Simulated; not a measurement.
Read the following structure.

```
CELL_PARAMETERS angstrom
4.04796 0.00000 0.03785
0.00000 4.04796 0.00000
0.03785 0.00000 4.04796
ATOMIC_POSITIONS crystal
Al 0.00000 0.00000 0.00000
Al 0.50000 0.50000 0.00000
Al 0.50000 0.00000 0.50000
Al 0.00000 0.50000 0.50000
```

Question: Characterise the structure given above.

Answer: The element is aluminium. Strictly the space group is Immm (No. 71, within 0.01 Å). It is a distorted form of a face-centred cubic structure, space group Fm-3m (No. 225) within 0.25 Å: face-centred cubic (Cu type). The cell holds four atoms. Around each Al lie twelve Al in a cuboctahedral arrangement at 2.84 to 2.89 Å. The bonds build a three-dimensional framework.

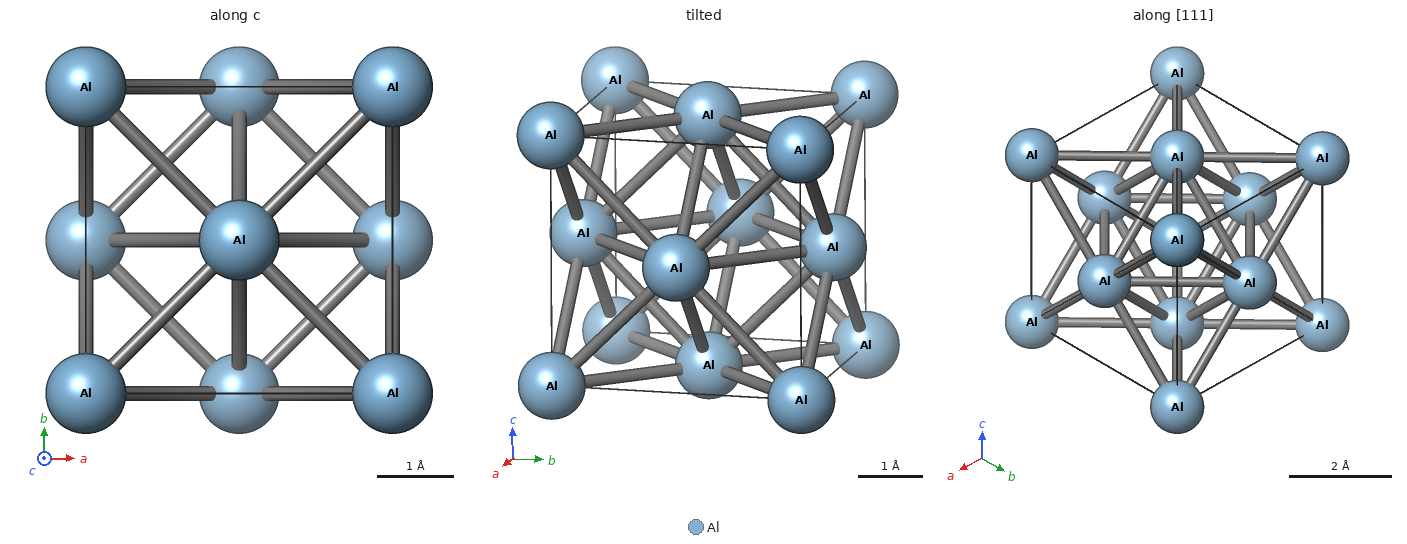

Drawn in the ball-and-stick manner and seen along the c axis, slightly off an axis and along [111]. Lines trace the edges of the drawn cell (a repeat of the simulation cell). Colours: aluminium light blue.

The structure was taken from a structure as deposited in the Crystallography Open Database. The cell was then strained or its atoms displaced on purpose. The program was used for an electronic-structure calculation on it.

The r2SCAN single point behind this needed 26 s (wall time) on one thread of AMD EPYC 7571, with a peak memory of 0.44 GiB. The command was `dft run input.yaml --threads 1 --pin off --max-ram 2560MiB --backend cpu --events-out ev --progress --plain --runs-dir out`. The host was shared, and the program was a development build.
